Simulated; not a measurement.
CeClO, space group P4/nmm:1 (No. 129), a = 4.087 Å, b = 4.087 Å, c = 6.854 Å, α = 90.00°, β = 90.00°, γ = 90.00°

```tsv
site	Wyckoff	x	y	z
Ce	2c	0.5000	0.0000	0.1748
Cl	2c	0.5000	0.0000	0.6299
O	2a	0.5000	0.5000	0.0000
```

Source: a calculation's input that goes back to an entry of the Crystallography Open Database (an earlier step may have relaxed or displaced it).

### Describe the coordination of Ce.

CeO4Cl5: a slightly distorted capped square antiprism (coordination number 9, S = 0.93; next best tricapped trigonal prism, S = 1.8). Bonds: 4 × Ce–O 2.37 Å, 1 × Ce–Cl 3.12 Å and 4 × Ce–Cl 3.18 Å. The next neighbour, not counted, lies at 3.73 Å.

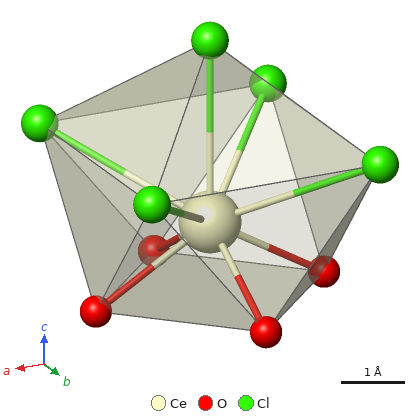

The polyhedron about Ce. Continuous shape measures are computed against ideal polyhedra (0 is ideal; above about 3 the distortion is strong).

Cost: the calculation behind this (6 atoms in its input) took 9.4 min on 2 threads (processor not recorded). The program was a development build.
